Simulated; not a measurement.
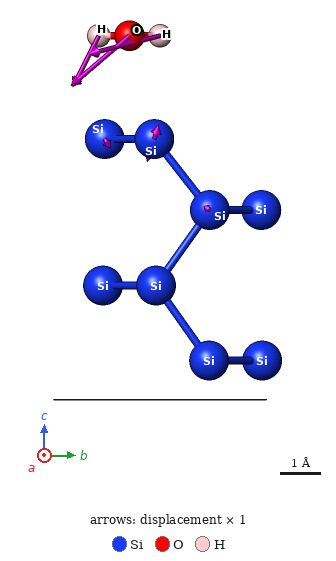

This is a constrained relaxation of a slab of composition Si16H2O (cut from the Fd-3m phase). The starting structure is drawn; purple arrows show the displacements, at their true length.

The picture is a ball-and-stick view of the cell of the calculation, outlined in the plane, without the vacuum (origin shifted), seen along the a axis.

Case: 1 H2O a cell, flat, over a bridge Si-Si site. The slab is the (1 1 0) face of Si with H2O on it. 8 atoms are held fixed.

The calculation used DFT PBE+D3(BJ), scalar-relativistic, plane waves, PAW. Settings: plane-wave cutoff 420 eV; k-point mesh 2 × 3 × 1; occupations gaussian; smearing width 0.05 eV; no spin polarisation; dipole correction; atoms relaxed in a fixed cell; force threshold 0.04 eV/Å; at most 100 steps.

Question: What happened in the run?

Answer: The largest move is that of an H atom, 2.28 Å at 78° to the normal (−c side). By element the largest moves are H 2.28 Å, O 2.02 Å, Si 0.63 Å. The cell stays as it was. Some distances before and after: O–Si 2.879 → 2.006 Å, Si–Si 2.298 → 2.445 Å, Si–Si 2.303 → 2.382 Å, Si–Si 2.325 → 2.396 Å. New near contacts form: O–Si (2.88 → 2.01 Å). Bond angles that change, for instance: Si–Si–Si 109.9° → 134.1°, Si–Si–Si 109.9° → 86.7°, Si–Si–Si 106.5° → 85.7°. After 25 accepted moves (27 points after the start) the energy has fallen by 0.786 eV per cell of the calculation. Largest force component left free by the constraints: 0.7 eV/Å at the start, 0.022 eV/Å at the end. The line search rejected the trial step at point 24 of the run, counted from 0. 1 step only repeated the SCF at the same geometry.

Limits of the set-up: the periodic images lie only 5.4 Å apart, so the values are limited by the cell's size.

Time and hardware: the PBE+D3(BJ) relaxation behind this (19 atoms in its input) took 6.4 min of wall time on 2 threads of Arm Neoverse V1, with a peak memory of 1.1 GiB. The command was `dft run input.yaml --threads 2 --pin off --max-ram 5120MiB --backend cpu --events-out ev --progress --plain --runs-dir out`. The host was shared with other jobs. The program was a development build.
